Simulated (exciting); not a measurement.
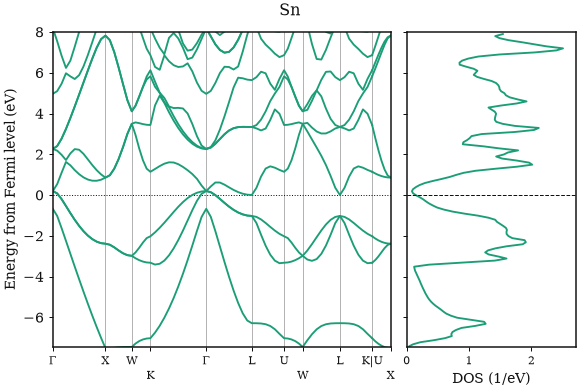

Band structure and density of states. Energies are counted from the Fermi level.

What lattice type does the k path imply?

A face-centred cubic lattice: the path Γ–X–W–K–Γ–L–U–W–L–K|U–X runs through the special points of its Brillouin zone.

Structure: diamond-type Sn, space group Fd-3m, 2 atoms in the primitive cell; cubic a = 6.467 Å.

Level of theory: LDA, all-electron LAPW+lo, shipped species files, valence relativity iora*, no spin polarisation, no spin-orbit coupling, 7×7×7 k mesh, Fermi-Dirac smearing of 0.05 eV; code exciting.

Metal, semiconductor or insulator?

A metal: bands cross the Fermi level along this path.

Spin-orbit coupling is left out, which matters for Sn. The bands overlap only a little at an even electron count, and semilocal functionals can close small gaps, so the real material need not be a metal. This isn't the form of Sn at room conditions, which is tetragonal (white tin). Bands are joined in order of energy, so crossings between the computed points show as kinks or gaps.

Time and hardware: the LDA band structure behind this (2 atoms in its input) took 2.4 min of wall time on one thread of Arm Neoverse V2. Launch command: `OMP_NUM_THREADS=1 exciting_smp`. The host was shared with other jobs, which can slow a run.
